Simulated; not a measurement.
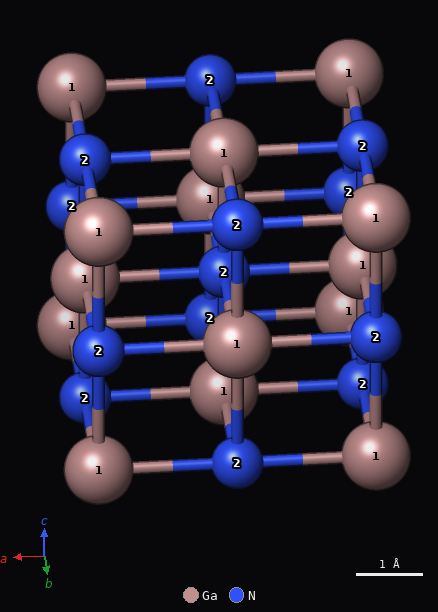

The starting point is a symmetric starting cell of GaN. A ball-and-stick model of the conventional cell (4 times the calculation's cell), seen from a free direction. Lengths and directions refer to the drawn axes.

Theory: DFT PBE, scalar-relativistic, plane waves, PAW. Settings: plane-wave cutoff 420 eV; k-point mesh 14 × 14 × 14; occupations gaussian; smearing width 0.05 eV; no spin polarisation.

Now this is done to it. The cell is strained by +2.2 % along b and +3.7 % across it (volume +10.0 %), the atoms keeping their fractional coordinates. No relaxation follows. The starting cell wasn't computed here and needn't be at equilibrium, so the pressure needn't be due to the change alone.

Question: What is the effect?

Answer: Among the bonded contacts that change: Ga–N 2.135 → 2.183 to 2.215 Å. The space group (tolerance 0.01 Å) goes from Fm-3m (No. 225) to I4/mmm (No. 139). The pressure is −16.0 GPa (not all of it need come from the change, since the unchanged cell can be under pressure at this level too). The principal stresses (compression positive) are −15.4 GPa along b and −16.4 GPa across it. All forces vanish by symmetry.

The changed structure in the same view:

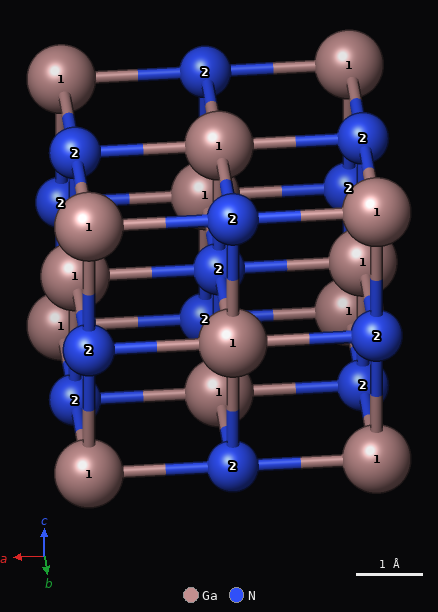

The PBE single point behind this (2 atoms in its input) needed 9.6 s on one thread (processor not recorded). Command: `dft run input.yaml --threads 1 --pin off --max-ram 1331MiB --backend cpu --events-out ev --progress --plain --runs-dir out`. The program was a development build.
